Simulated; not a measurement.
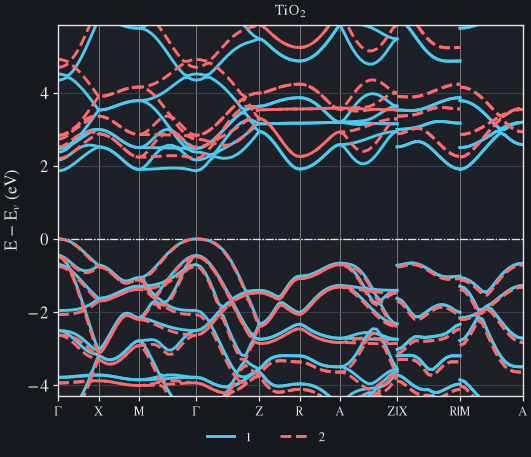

Band structures of rutile TiO₂, space group P4_2/mnm (No. 136), 6 atoms in the cell (a = 4.600 Å, c = 2.959 Å (tetragonal axes)), by two methods on the same cell. Each is counted from its own valence-band top.

Question: Which curve is which? The methods: BLYP, r2SCAN.

Answer: 1 is BLYP; 2 is r2SCAN. BLYP gives a gap of 1.86 eV along the path and r2SCAN gives a gap of 2.20 eV along the path.

Settings. BLYP: built-in PAW, no spin polarisation, no spin-orbit coupling, 6×6×9 k mesh, 420 eV cutoff, Fermi-Dirac smearing of 0.05 eV. r2SCAN: built-in PAW, no spin polarisation, no spin-orbit coupling, 6×6×9 k mesh, 500 eV cutoff, Fermi-Dirac smearing of 0.05 eV.

The cell is at 10 GPa in BLYP and −1 GPa in r2SCAN. The PAW data sets were made with another functional. LDA, GGA and most meta-GGA functionals understate gaps. The cell is a database's computed one.

Timing: of two timed runs behind this (inputs of 6 atoms), the shorter took 6.8 s of wall time and the longer 25 s, on 2 threads of Arm Neoverse V1 or Intel Xeon at 2.5 GHz (Skylake/Cascade Lake). The hosts were shared, and the program was a development build.
